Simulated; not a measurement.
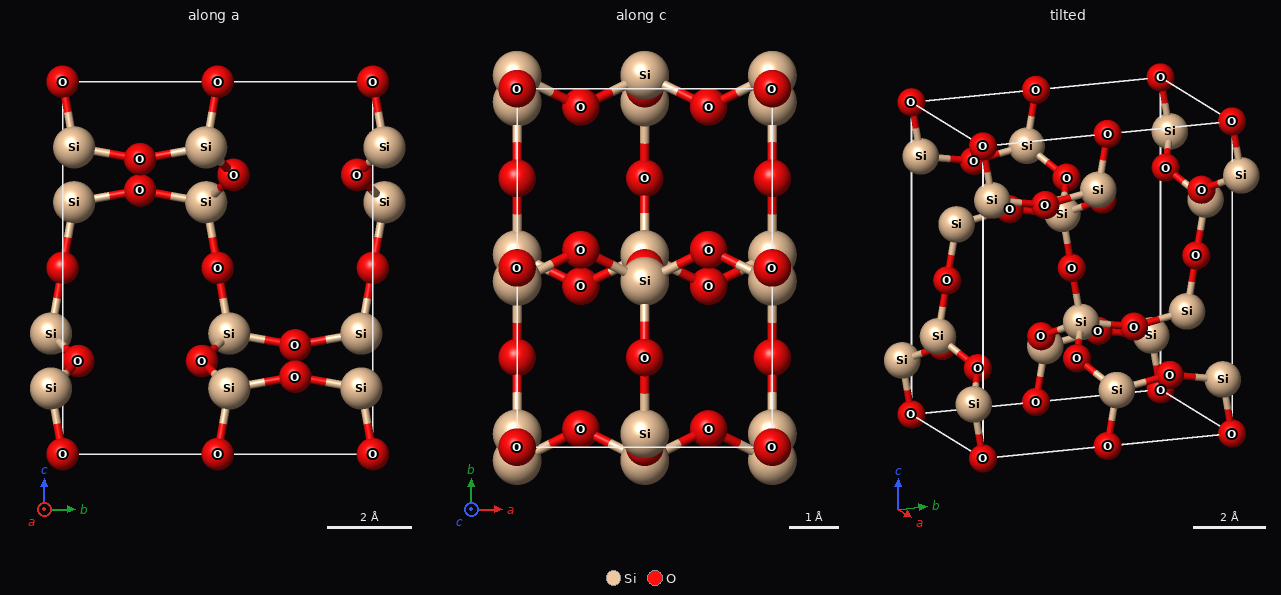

Crystal structure, ball-and-stick style, seen along the a axis, along the c axis and slightly off an axis. The outline marks the conventional unit cell. Cell: a = 5.315 Å, b = 7.467 Å, c = 8.960 Å, α = 90.00°, β = 90.00°, γ = 90.00°.

It has the composition SiO₂. It takes space group Imma (No. 74) on a body-centred orthorhombic lattice. Cell content 8 Si, 16 O; Z = 8. Each Si atom is coordinated by four O in a tetrahedral arrangement at about 1.6 Å. O is coordinated by two Si at about 1.6 Å. The bonds build a three-dimensional framework.

Provenance: a structure listed in the Materials Project. Earlier steps of the study, as a rule a relaxation of our own, may have changed the cell and positions, so they can lie some per cent off the listed ones. An electronic-structure calculation with the program was run on it.

The run behind this (12 atoms in its input, 3 SCF iterations) took 23 s of wall time on 2 threads of Intel Xeon at 2.6 GHz (Ice Lake), with a peak memory of 0.65 GiB. The host was shared with other jobs. The program was a development build.
